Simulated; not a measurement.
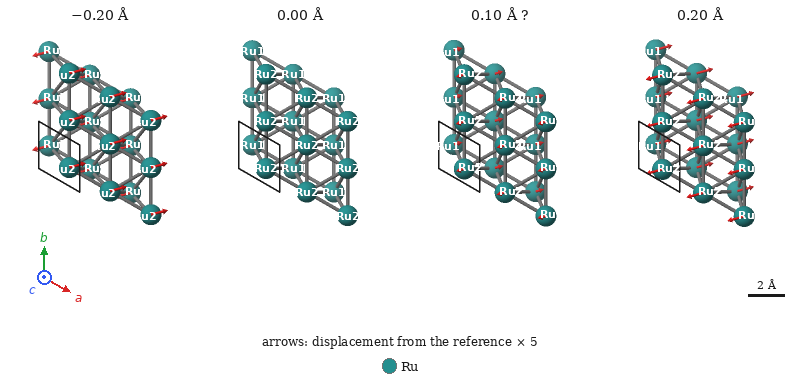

A scan of a crystal of Ru (P6_3/mmc): a normal mode at the zone centre (one arbitrary combination within a set of 2 degenerate modes) is frozen in with the cell fixed, the amplitude being the largest displacement of an atom. A ball-and-stick model of the cell of the calculation, repeated 3 × 3 × 1 with one cell outlined, seen along the c axis. Red arrows: displacements from the reference.

All numbers below come from an electronic-structure code, DFT PBEsol, scalar-relativistic, plane waves, PAW. Settings: plane-wave cutoff 420 eV; k-point mesh 24 × 24 × 14; occupations gaussian; smearing width 0.15 eV; no spin polarisation. Energies (free energies at the smearing named) are counted from the relaxed crystal.

```tsv
largest displacement (Å)	energy change (meV/cell)
−0.200	535
−0.150	315
−0.100	144
−0.050	37
0.000	0
0.050	38
0.100	?
0.150	340
0.175	458
0.200	588
```

**Fill in the missing row.**

A straight line between the two neighbours gives 189 meV/cell. A cubic through the four nearest rows (0.000, 0.050, 0.150, 0.175) gives, with Lagrange weights, (−0.1429)(0) + (0.6000)(38) + (1.0000)(340) + (−0.4571)(458) = 153 meV/cell. The calculation gives 152 meV/cell, so the cubic is 1 meV/cell too high and the straight line 37 meV/cell too high, as the curve bends upwards here.

The whole profile:

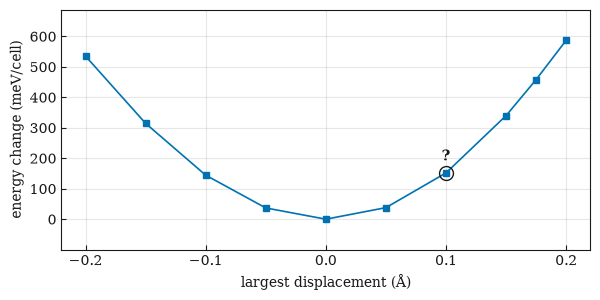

Wall-clock times, where recorded: PBEsol single point (10 runs, 2 atoms), 21 to 81 s each; PBEsol phonon run, 2.5 min. They ran on 2 threads of AMD EPYC (Zen 3). Launch command: `dft run input.yaml --threads 2 --pin off --max-ram 5120MiB --backend cpu --events-out ev --progress --plain --runs-dir out`. This isn't a like-for-like benchmark. The hosts were shared, so the times are rough. The program was a development build.
